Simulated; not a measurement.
```xyz
7
Lattice="3.6638 0.0000 0.0000 0.0000 3.8545 0.0000 0.0000 0.0000 6.3261" Properties=species:S:1:pos:R:3 pbc="T T T"
Ta    0.0000    0.0000    0.0000
Ta    1.8319    0.0000    3.1630
O     0.0000    1.9272    0.0000
O     1.8319    0.0000    0.0000
O     1.8319    1.9272    3.1630
O     0.0000    0.0000    4.2935
O     0.0000    0.0000    2.0326
```

Space group Pmmm.

The calculation used an electronic-structure code, Kohn-Sham DFT of a periodic cell, RPBE with D3(BJ), built-in PAW.

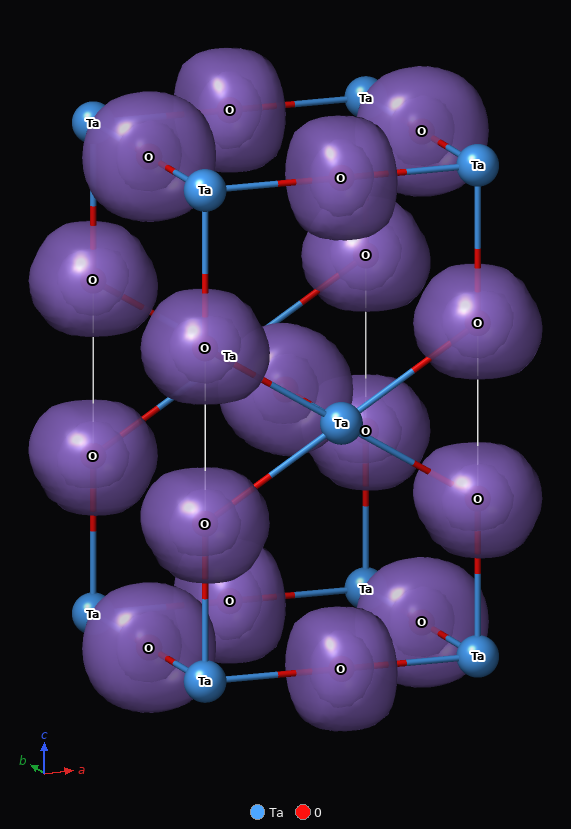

Ta₂O₅. Isosurface of the electron localisation function at 0.75 (purple), seen slightly off an axis. Core shells and regions of very low density are left out. Sticks mark near contacts.

**Where are the electrons localised?**

At this value the surface marks out five regions wrapped around O (the valence shell of each), counted in one cell of 7 atoms. Any copies at cell faces, edges or corners count once.

Values along some short contacts:
Ta–O (1.83 Å): the ELF peaks at about 0.85 in the valence shell of O, 0.5 Å from its nucleus, and drops to about 0.25 between the two atoms: no localised pair shows between them. Ta–O (1.93 Å): the ELF peaks at about 0.80 in the valence shell of O, 0.6 Å from its nucleus, and drops to about 0.20 between the two atoms (no localised pair shows between them).

Cost: the RPBE+D3(BJ) cell relaxation behind this (7 atoms in its input) took 29 s of wall time on 4 threads of Arm Neoverse V1, with a peak memory of 0.5 GiB. Launch command: `dft run input.yaml --threads 4 --pin off --max-ram 11264MiB --backend cpu --events-out ev --progress --plain --runs-dir out`. The host was shared, so the time is rough. The program was a development build.
